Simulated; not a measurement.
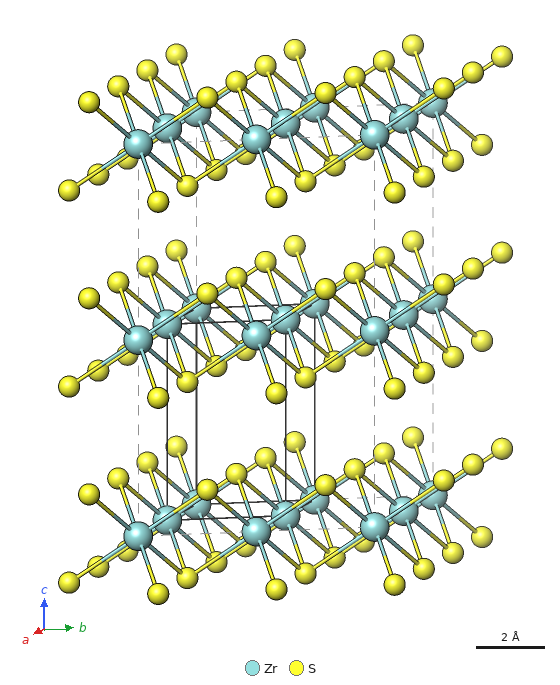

An orthographic ball-and-stick view of the structure, slightly off an axis. The solid box is one conventional unit cell, and 2×2×2 cells are shown. Some atoms of the next cells are drawn as well.

Summary of the structure:

The stoichiometry is ZrS₂. The structure has P-3m1 (No. 164) symmetry and a primitive hexagonal lattice. In terms of structure types, this is cadmium iodide (CdI₂, 1T) type. Content of the cell: 1 Zr, 2 S (Z = 1). Each Zr has six S in an octahedral arrangement at about 2.6 Å. Each S has three Zr in a trigonal pyramidal arrangement at about 2.6 Å. Some metal-metal contacts may not be counted. The contacts within bonding distance build ZrS2 layers parallel to (001).

It derives from a structure as deposited in the Crystallography Open Database. Earlier steps of the study may have refined or changed the cell and positions. An electronic-structure calculation with the program was run on it.

Timing: the PBE+D3(BJ) phonon run behind this needed 6.2 min on one thread of Intel Xeon at 2.7 GHz, with a peak memory of 1.4 GiB. The host was shared with other jobs. The program was a development build.
